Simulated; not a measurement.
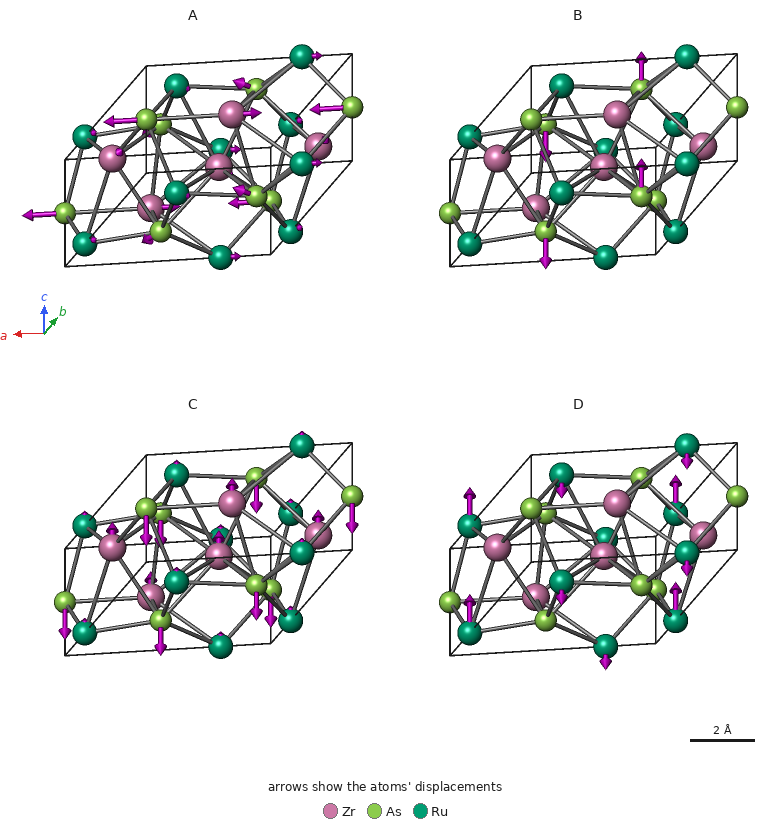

Modes of solid ZrAsRu, space group P-62m (No. 189), at the zone centre (one member of each degenerate set). The purple arrows are the displacements of the atoms (eigenvector over the root of the mass), of arbitrary overall length and sign. A ball-and-stick model of the cell of the calculation, seen from a free direction.

Method: DFT LDA, scalar-relativistic, plane waves, PAW.

The frequencies depend somewhat on the k-mesh and the smearing.

> Give the symmetry species and the selection rules of each.

A is E′, infrared- and Raman-active by symmetry (249 cm⁻¹). B is A₁″, silent by symmetry (neither infrared- nor Raman-active) (207 cm⁻¹). C is A₂″, infrared-active by symmetry (260 cm⁻¹). D is E″, Raman-active by symmetry (104 cm⁻¹). In a metal the free carriers screen the infrared response.

Time and hardware: the LDA phonon run behind this took 28 min (wall time) on 2 threads of Intel Xeon at 2.5 GHz (Skylake/Cascade Lake), with a peak memory of 4.1 GiB. The host was shared with other jobs. The program was a development build.
